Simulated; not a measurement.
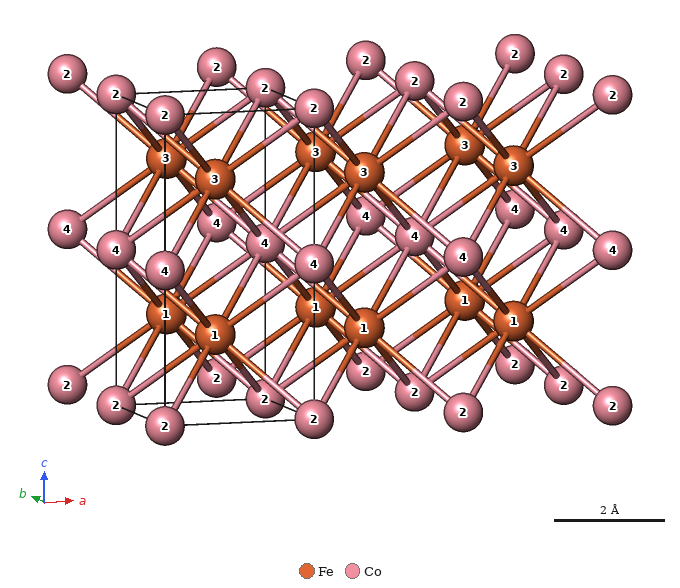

Fig. 1: The input geometry (ball-and-stick view of the cell of the calculation, repeated 3 × 2 × 1, seen slightly off an axis; atoms are numbered from 1 in the order of the input). Near neighbours in the crystal (not all of them lie inside the picture): Fe has 8 Co at 2.47 Å; Co has 8 Fe at 2.47 Å.

# Run report: FeCo, single-point calculation

FeCo (Pm-3m, 4 atoms in the cell), computed with DFT PBE, scalar-relativistic, plane waves, PAW, spin-polarised.

The structure derives from an entry of the Crystallography Open Database. It belongs to a series of runs on one base structure; here: antiferromagnetic, doubled cell, propagation vector (0, 0, 1/2). Figures and captions count atoms from 1; the log counts them from 0 in places.

The input:
```yaml
crystal:
  lattice:
    - [2.8569993142, 0.0, 0.0]
    - [0.0, 2.8569993142, 0.0]
    - [0.0, 0.0, 5.7139986284]
  atoms:
    - { symbol: Fe, position: [0.5, 0.5, 0.25], spin: 2.5 }
    - { symbol: Co, position: [0.0, 0.0, 0.0], spin: 1.5 }
    - { symbol: Fe, position: [0.5, 0.5, 0.75], spin: -2.5 }
    - { symbol: Co, position: [0.0, 0.0, 0.5], spin: -1.5 }
basis:
  ecutwfc: 420
  ecutrho_ratio: 4
kpoints:
  mp_grid: { grid: [12, 12, 6] }
hamiltonian:
  xc: pbe
scf:
  occupations: { method: gaussian, width: 0.05 }
output:
  forces: true
  stress: true
  eigenvalues: true
  populations: true
  write_density: true
  write_potential: true
  elf: true
  volumetric_format: npy
magnetization:
  spin_polarized: true
```

Run on 4 threads of Arm Neoverse V1, 24 GiB of memory available, shared host.

Command:
```bash
dft run input.yaml --threads 4 --pin off --max-ram 9216MiB --backend cpu --events-out ev --progress --plain --runs-dir out
```

Output:
```
Engine: dft, aarch64-unknown-linux-gnu
Pseudopotentials: kind: paw
Pseudopotential: Fe, paw, valence charge 16, recommended cutoff 420 eV (normal), Fe.paw
Pseudopotential: Co, paw, valence charge 17, recommended cutoff 420 eV (normal), Co.paw
Functional definition: PBE
  parameter kappa = 0.804
  parameter beta = 0.06672455060314922
  exchange = pbe_x(kappa = kappa, mu = beta*pi^2/3)
  correlation = pbe_c(beta = beta)
Crystal: 4 atoms, lattice volume = 46.640 Å³
Basis set: ecut = 420 eV, 927 PW (Γ), exchange–correlation on 40×40×80 points (8 copies of the dense FFT grid, shifted against one another)
Bands: 45, of which v1, the nominal top of the filled ones, is band 33 counted from 1 (32 counted from 0)
Symmetry: 8 space group operations
Space group: P4mm (ITA 99), of the structure as read, at distance tolerance 3.6e-5 Å
Magnetic group: BNS 99.168 (UNI 828), of the structure as read, at distance tolerance 3.6e-5 Å
k-points: 112 of 864 (time reversal used)
Non-local potential: Fe, projectors of the file, l = 0: 3, l = 1: 2, l = 2: 3, l = 3: 1
Non-local potential: Co, projectors of the file, l = 0: 3, l = 1: 2, l = 2: 3, l = 3: 1
PAW form: soft (Blöchl's): semilocal exchange-correlation on the pseudo side does not see the compensation charge
PAW one-centre angular grid: Fe, 590 points (default); XC on 64 Gauss nodes
PAW one-centre angular grid: Co, 590 points (default); XC on 64 Gauss nodes
Initial density: superposition of atomic densities (chi_scale 0.1, normalization cell)
Starting moments: Σ|m| = 8 μB on 4 of 4 sites
Starting magnetic order: antiferromagnet; a translation exchanges its spin sublattices: spin-degenerate at every k-point
Initial wavefunctions: pseudopotential atomic-orbital guess
Functional: x = pbe(κ = 0.804, μ = 0.2195149727645171), c = pbe(β = 0.06672455060314922)
SCF iter   1: F=—  HF=-19211.804924 eV  |F-HF|=—  |Δ(HF+E_count)|=         —  Δρ=7.05e-2 (↑7.05e-2 ↓7.05e-2)  dr2=3.93e0  dr2_m=6.78e-1  M=0.000 μB ∫|m|=8.103 μB  β_m=0.30  ethr=3.10e-3  ⟨swp⟩=5.1  Hψ=16609  notcnv=0  defer=43
Mixer restart at iter 1: flushing history
preconditioner: auto → Kerker (q_TF=auto, 2.891 Å⁻¹)  [metal: Δε(μ)=0.005 eV  Ē_g=7.668 eV  σ=0.050 eV  W_gap=0.06  n_scr=16 (ndim 8)  ℏωp=31.7 eV  f_vac=0.000  D(μ)=5.47/eV (n_scr^D=76)]
spin=Collinear: Kerker preconditioning applied to the charge; magnetization (m = ρ↑ − ρ↓) channel mixes plain (no charge-response kernel on spin).
SCF iter   2: F=—  HF=-19210.652133 eV  |F-HF|=—  |Δ(HF+E_count)|=    1.15e0  Δρ=4.64e-2 (↑4.64e-2 ↓4.64e-2)  dr2=5.06e-1  dr2_m=7.68e-1  M=0.000 μB ∫|m|=8.296 μB  β_m=0.45  ethr=3.10e-3  ⟨swp⟩=2.4  Hψ=8214  notcnv=0  defer=590
SCF iter   3: F=—  HF=-19211.715731 eV  |F-HF|=—  |Δ(HF+E_count)|=    1.06e0  Δρ=2.98e-2 (↑2.98e-2 ↓2.98e-2)  dr2=7.79e-2  dr2_m=3.53e-1  M=0.000 μB ∫|m|=8.241 μB  β_m=0.72  ethr=7.66e-4  ⟨swp⟩=2.4  Hψ=7194  notcnv=0  defer=590
SCF iter   4: F=—  HF=-19212.539307 eV  |F-HF|=—  |Δ(HF+E_count)|=   8.24e-1  Δρ=2.24e-2 (↑2.24e-2 ↓2.24e-2)  dr2=4.10e-1  dr2_m=8.09e-2  M=0.000 μB ∫|m|=8.072 μB  β_m=0.86  ethr=1.18e-4  ⟨swp⟩=3.0  Hψ=8967  notcnv=0  defer=590
SCF iter   5: F=—  HF=-19212.622013 eV  |F-HF|=—  |Δ(HF+E_count)|=   8.27e-2  Δρ=1.68e-2 (↑1.68e-2 ↓1.68e-2)  dr2=2.86e-1  dr2_m=7.68e-3  M=0.000 μB ∫|m|=7.945 μB  β_m=0.67  ethr=1.18e-4  ⟨swp⟩=3.0  Hψ=10441  notcnv=0  defer=590
SCF iter   6: F=—  HF=-19212.581238 eV  |F-HF|=—  |Δ(HF+E_count)|=   4.08e-2  Δρ=4.81e-3 (↑4.81e-3 ↓4.81e-3)  dr2=2.04e-2  dr2_m=2.43e-4  M=0.000 μB ∫|m|=7.904 μB  β_m=0.84  ethr=1.18e-4  ⟨swp⟩=3.0  Hψ=10136  notcnv=0  defer=590
SCF iter   7: F=—  HF=-19212.582394 eV  |F-HF|=—  |Δ(HF+E_count)|=   1.16e-3  Δρ=2.67e-3 (↑2.67e-3 ↓2.67e-3)  dr2=4.75e-3  dr2_m=1.78e-3  M=0.000 μB ∫|m|=7.903 μB  β_m=0.75  ethr=3.09e-5  ⟨swp⟩=2.6  Hψ=8546  notcnv=0  defer=590
SCF iter   8: F=—  HF=-19212.582369 eV  |F-HF|=—  |Δ(HF+E_count)|=   2.49e-5  Δρ=5.48e-4 (↑5.48e-4 ↓5.48e-4)  dr2=1.53e-4  dr2_m=5.37e-5  M=0.000 μB ∫|m|=7.920 μB  β_m=0.88  ethr=7.20e-6  ⟨swp⟩=2.0  Hψ=6875  notcnv=0  defer=590
SCF iter   9: F=—  HF=-19212.582522 eV  |F-HF|=—  |Δ(HF+E_count)|=   1.53e-4  Δρ=1.74e-4 (↑1.74e-4 ↓1.74e-4)  dr2=1.23e-5  dr2_m=6.99e-6  M=0.000 μB ∫|m|=7.914 μB  β_m=0.94  ethr=2.32e-7  ⟨swp⟩=2.0  Hψ=6901  notcnv=0  defer=590
SCF iter  10: F=—  HF=-19212.582521 eV  |F-HF|=—  |Δ(HF+E_count)|=   7.74e-7  Δρ=7.65e-5 (↑7.65e-5 ↓7.65e-5)  dr2=6.53e-6  dr2_m=2.57e-8  M=0.000 μB ∫|m|=7.911 μB  β_m=0.97  ethr=1.86e-8  ⟨swp⟩=2.0  Hψ=8743  notcnv=0  defer=590
SCF iter  11: F=—  HF=-19212.582521 eV  |F-HF|=—  |Δ(HF+E_count)|=   1.13e-7  Δρ=2.06e-5 (↑2.06e-5 ↓2.06e-5)  dr2=4.93e-7  dr2_m=2.36e-8  M=0.000 μB ∫|m|=7.912 μB  β_m=0.98  ethr=9.90e-9  ⟨swp⟩=2.3  Hψ=6445  notcnv=0  defer=590
SCF iter  12: F=—  HF=-19212.582521 eV  |F-HF|=—  |Δ(HF+E_count)|=   2.39e-8  Δρ=5.04e-6 (↑5.04e-6 ↓5.04e-6)  dr2=4.00e-8  dr2_m=1.63e-9  M=0.000 μB ∫|m|=7.912 μB  β_m=0.99  ethr=7.47e-10  ⟨swp⟩=2.0  Hψ=6596  notcnv=0  defer=590
SCF iter  13: F=-19212.582521 eV  HF=-19212.582521 eV  |F-HF|=4.96e-9  |Δ(HF+E_count)|=  6.95e-10  Δρ=1.75e-6 (↑1.75e-6 ↓1.75e-6)  dr2=4.89e-9  dr2_m=1.38e-10  M=0.000 μB ∫|m|=7.912 μB  ethr=6.06e-11  ⟨swp⟩=10.6  Hψ=32477  notcnv=0
SCF 1 converged in 13 iterations: F = -19212.582521 eV  dr2 = 4.89e-9
  greatest PAW one-centre occupation: 1.002 electrons in one spin orbital (limit 2), on the Fe atom at site 2 (counted from 0), in its partial waves of l = 1
```

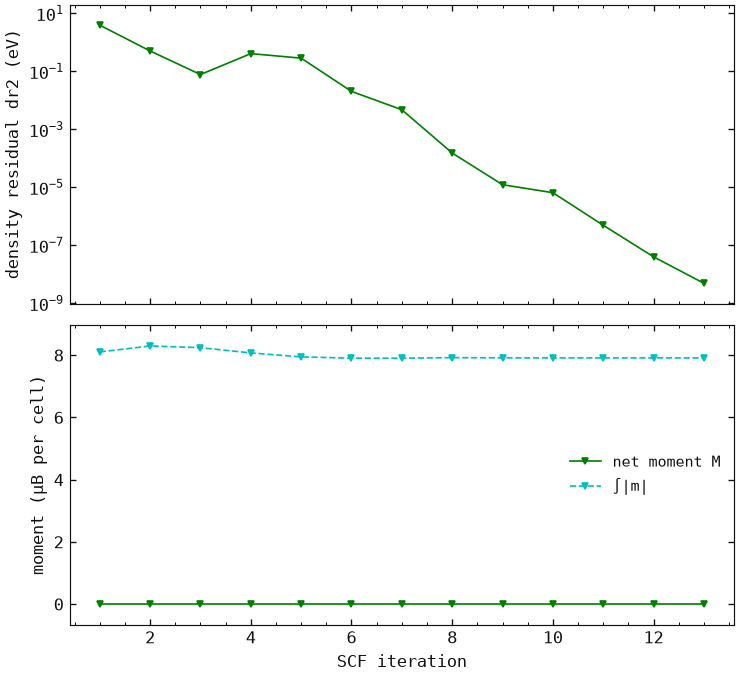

Fig. 2: Convergence of the self-consistent field: density residual dr2 and magnetic moment against the SCF iteration. The residual comes down, with one marked jump up, by a factor of about 5, at step 4. The net moment stays at 0.0 μB per cell.

```
SCF converged after 13 iterations
Magnetization: 0.0000 μB (33.0000 up, 33.0000 down)
Absolute magnetization: 7.9131 μB (∫|ρ↑−ρ↓|, with the PAW one-centre terms)
Spin contamination: 4.0008 ħ² per cell (⟨S²⟩ above its minimum at these occupations)
Per-site moments (μB) at R_I (Å): [(2.8336361209030345, 1.0206215186854166), (0.9612559016702432, 1.0206215186854166), (-2.833636120903034, 1.0206215186854166), (-0.9612559016702432, 1.0206215186854166)]
Free energy (F): -19212.582521 eV
Harris-Foulkes:  -19212.582521 eV  (|F-HF|=4.96e-9)
Internal energy: -19212.578785 eV  (E = F + TS)
E sigma→0 (E₀):  -19212.580653 eV
Entropy (-TS):   -0.003736 eV (-0.934 meV/atom)
Fermi energy:    17.897238 eV
--- Per-component energies (eV) ---
  E_band       = -977.185975
  E_kinetic    = 1600.777350
  E_local      = -10069.717806  (includes V_loc(G=0)·N_el)
  E_nonlocal   = 1349.766421
  E_hartree    = 4215.096105
  E_xc         = -551.648291
  E_vxc        = -711.068111  (∫ρ·V_xc dr)
  E_paw        = -5764.393394  (= ΣΔE_a)
  E_vpaw       = -1577.140769  (= ΣTr[D̂ρ^β])
  E_aug_tail   = 0.001529  (compensation charges beyond the density's cutoff)
  E_ewald      = -9992.460700
  E_smearing   = -0.003736  (= −TS)
  E_closure    = 0.000000  (closes the sum)
  Σ components = -19212.582521   (vs F -19212.582521, Δ=0.00e0)
--- Forces (eV/Å), atoms counted from 1 ---
  atom   1  Fe     0.00000000     0.00000000    -0.67478840
  atom   2  Co    -0.00000000     0.00000000     0.67478997
  atom   3  Fe     0.00000000     0.00000000    -0.67478840
  atom   4  Co    -0.00000000     0.00000000     0.67478997
  max |Σ_I F_I| component: 3.14e-6 eV/Å
--- Stress (GPa, compression-positive) ---
       -1.598053       0.000000       0.000000
        0.000000      -1.598053       0.000000
       -0.000000       0.000000      -9.360625
  P = ⅓ Tr σ = -4.1856 GPa (-41.856 kbar)
--- Band table (eV; the first three rows and the last of 224) ---
  k-point 0 ↑: bands = ["-77.6400", "-76.5045", "-71.1166", "-67.8359", "-40.9521", "-40.8753", "-40.8753", "-39.8621", "-39.7557", "-39.7557", "-37.1789", "-37.0992", "-37.0992", "-33.9904", "-33.8812", "-33.8812", "9.0792", "12.7527", "13.0787", "13.2155", "13.7268", "15.1557", "15.1674", "15.1674", "15.4366", "15.8562", "16.2225", "16.2225", "16.7677", "16.8202", "16.8569", "16.8569", "17.3918", "18.0540", "18.3804", "18.7200", "18.7200", "18.9873", "19.3445", "27.0601", "27.0663", "27.0663", "32.9499", "33.0116", "34.0070"]
  k-point 1 ↑: bands = ["-77.6400", "-76.5045", "-71.1166", "-67.8359", "-40.9520", "-40.8753", "-40.8753", "-39.8622", "-39.7557", "-39.7557", "-37.1788", "-37.0992", "-37.0992", "-33.9905", "-33.8812", "-33.8812", "9.2195", "12.1145", "13.1605", "13.2453", "14.0412", "14.9895", "15.1601", "15.1601", "15.4470", "16.0195", "16.2319", "16.2319", "16.7618", "16.8063", "16.9060", "16.9060", "17.4501", "18.0284", "18.4676", "18.6300", "18.6300", "18.9770", "19.6512", "26.1475", "27.3395", "27.3395", "32.3258", "32.3258", "32.9700"]
  k-point 2 ↑: bands = ["-77.6400", "-76.5045", "-71.1165", "-67.8359", "-40.9519", "-40.8753", "-40.8753", "-39.8624", "-39.7557", "-39.7557", "-37.1787", "-37.0992", "-37.0992", "-33.9907", "-33.8812", "-33.8812", "9.6321", "11.1663", "13.2278", "13.3122", "14.3037", "14.7426", "15.1464", "15.1464", "15.4688", "16.2471", "16.2471", "16.2580", "16.6645", "16.8607", "17.0244", "17.0244", "17.5473", "17.9722", "18.4350", "18.4350", "18.5590", "18.9554", "20.6885", "24.3100", "28.1068", "28.1068", "30.6919", "30.6919", "33.0198"]
  k-point 111 ↓: bands = ["-77.6343", "-76.4986", "-71.1076", "-67.8258", "-40.9442", "-40.9106", "-40.9106", "-39.8538", "-39.7932", "-39.7932", "-37.1708", "-37.1482", "-37.1482", "-33.9798", "-33.9387", "-33.9387", "13.2728", "13.7052", "14.0667", "14.0667", "14.3492", "14.4637", "15.1008", "15.1008", "15.7946", "15.7946", "16.0589", "16.3651", "16.3960", "16.3960", "16.8913", "16.9034", "18.1329", "18.3285", "18.9801", "19.5299", "21.4029", "21.4029", "21.9445", "21.9445", "24.4882", "24.7117", "25.3695", "25.3842", "31.1399"]
--- Löwdin populations: 4 sites ---
  site symbol       q [e]    m [muB]
     0     Fe     15.6830     2.9196
     1     Co     16.8392     0.9660
     2     Fe     15.6830    -2.9196
     3     Co     16.8392    -0.9660
  spilling = 0.014480 (of n_electrons = 66.000000)
```

File populations.tsv:
```
# site	symbol	l	j	q_up	q_dn
# orbitals = lowdin
# n_electrons = 66.000000
# spilling = 0.014480
0	Fe	0_3S	-	0.993941	0.994190
0	Fe	0_4S	-	0.516424	0.471012
0	Fe	1_3P	-	2.998568	2.998640
0	Fe	2_3D	-	4.792344	1.917863
1	Co	0_3S	-	0.993954	0.994047
1	Co	0_4S	-	0.484122	0.467252
1	Co	1_3P	-	2.998648	2.998659
1	Co	2_3D	-	4.425881	3.476627
2	Fe	0_3S	-	0.994190	0.993941
2	Fe	0_4S	-	0.471012	0.516424
2	Fe	1_3P	-	2.998640	2.998568
2	Fe	2_3D	-	1.917863	4.792344
3	Co	0_3S	-	0.994047	0.993954
3	Co	0_4S	-	0.467252	0.484122
3	Co	1_3P	-	2.998659	2.998648
3	Co	2_3D	-	3.476627	4.425881
```

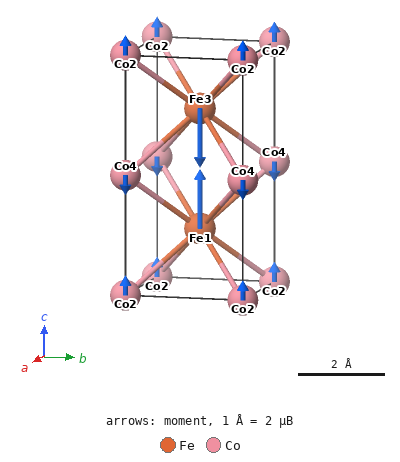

Fig. 3: Magnetic moments of the sites as blue arrows (ball-and-stick view of the cell of the calculation, seen slightly off an axis; atoms are numbered from 1 in the order of the input); small moments hardly show. The run is collinear, so the axis drawn is arbitrary. Site moments: Fe1 (2.83 μB); Fe3 (−2.83 μB); Co2 (0.96 μB); Co4 (−0.96 μB). They are counted near the atoms and needn't add up to the moment of the cell.

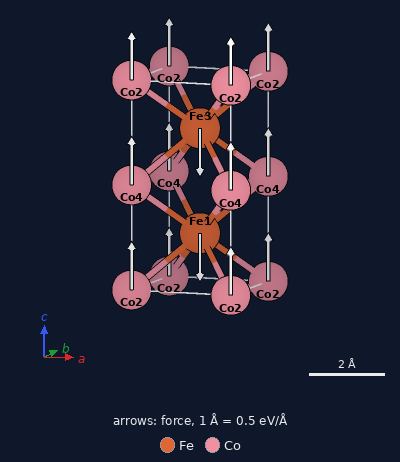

Fig. 4: Forces on the atoms as white arrows (ball-and-stick view of the cell of the calculation, seen slightly off an axis; atoms are numbered from 1 in the order of the input). The largest act on Co2, Co4 (0.67 eV/Å); Fe1, Fe3 (0.67 eV/Å). The geometry is not a stationary point of this energy.

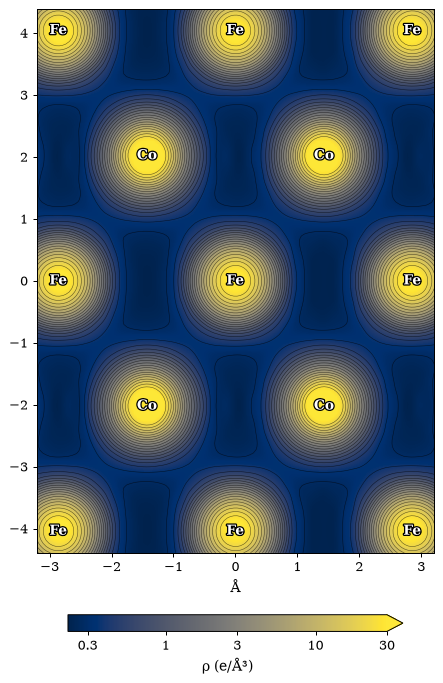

Fig. 5: Valence charge density (pseudo) on the (110) plane of the conventional cell of the magnetic structure. The section cuts through Fe and Co sites. Fe–Co (2.47 Å): ρ at the midpoint is about 0.35 e/Å³. Away from the nuclei the density in this plane falls to 0.22 e/Å³ at its lowest. Core electrons are frozen (PAW), so the fields are smoothed inside the atomic spheres.

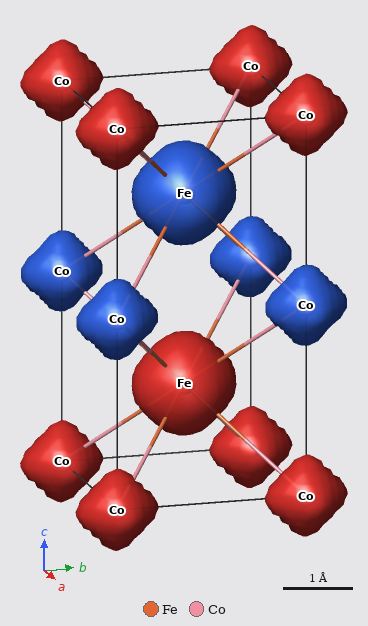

Fig. 6: Isosurfaces of the spin density (up minus down) at +0.4 (red) and −0.4 e/Å³ (blue), seen slightly off an axis. Sticks mark near contacts. The outline is the cell set on symmetry axes of the magnetic structure. The cell of the calculation (4 atoms) carries 0.0 μB net.

Results in brief:

- outcome: converged
- space group (tolerance 0.01 Å): Pm-3m (221)
- electrons treated: 66
- free energy: −19212.5825 eV
- Fermi energy: 17.897 eV
- gap on the k-point mesh: none (metallic)
- net moment of the cell: 0.00 μB
- integrated absolute moment: 7.91 μB
- pressure: −4.19 GPa
- largest force (length of the vector): 0.675 eV/Å
- wall time: 16 s (CPU time 60 s)
- peak memory: 0.62 GiB
